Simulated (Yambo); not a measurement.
System: wurtzite InP, space group P6_3mc, 4 atoms in the cell; a = 4.168 Å, c = 6.840 Å (hexagonal axes). Starting point: PBE, PseudoDojo 0.4.1 SR PBE standard, no spin polarisation, no spin-orbit coupling, 3×3×2 k mesh, 952 eV cutoff, fixed occupations (Yambo 5.3.0). Many-body step: GW with frequency dependence of W plasmon pole, bands in the response 98, bands in the self-energy 98, cutoff of the response matrix 6 Ry and cutoff of exchange and Vxc 70 Ry.

In PBE the smallest gap over these k points is 0.65 eV, with direct gaps of 0.65 eV at Γ, 2.31 eV at A and 3.94 eV at H.

> What does GW give?

Over the k points that were corrected, the smallest gap goes from 0.65 eV in PBE (direct at Γ) to 1.11 eV in GW (direct at Γ), a change of +0.46 eV (+71 %). Counted from the valence top, the lowest empty level moves by +0.46 eV at Γ, +0.38 eV at A and +0.40 eV at H; over the 6 points that were corrected the shifts run from +0.38 to +0.46 eV: a spread of 0.08 eV on a mean of 0.42 eV, so one scissor shift describes this level only roughly. The top filled level also moves against the valence top, by −0.35 eV at K. The quasiparticle weight (renormalisation factor) lies between 0.78 and 0.81 for the top filled and first empty levels.

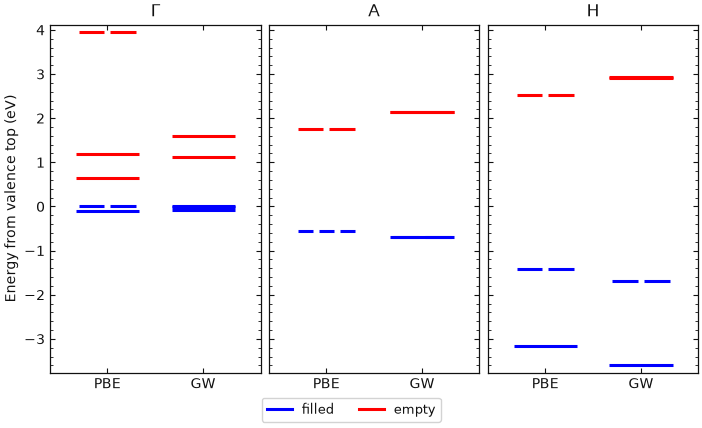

Levels at Γ, A and H in PBE and in GW, each set counted from its own valence top. Only the states that were corrected are drawn, so degenerate partners can be missing.

```
k point  PBE direct gap (eV)  GW direct gap (eV)
      Γ                 0.65                1.11
      A                 2.31                2.83
      H                 3.94                4.62
```

The k mesh is coarse (spacing up to 0.58 Å⁻¹), so the values aren't converged. The potentials hold a filled d shell without the s and p states of that shell, which can shift GW and Hartree-Fock gaps by tenths of an eV. Between passes the levels were reset to the linearisation about the Kohn-Sham level, since this version mixes two points of expansion; the levels printed in its table differ. An odd mesh through Γ misses points on the zone boundary, where band edges often lie. Spin-orbit coupling is left out, which matters for In. The usual form of InP is zincblende. Bands, cutoffs and mesh are finite, so these values aren't at the basis limit.

The Yambo run behind this (4 atoms in its input) took 8.3 min on one thread of Arm Neoverse V1. The host was shared, so the time is rough. The ground-state run before it isn't counted.
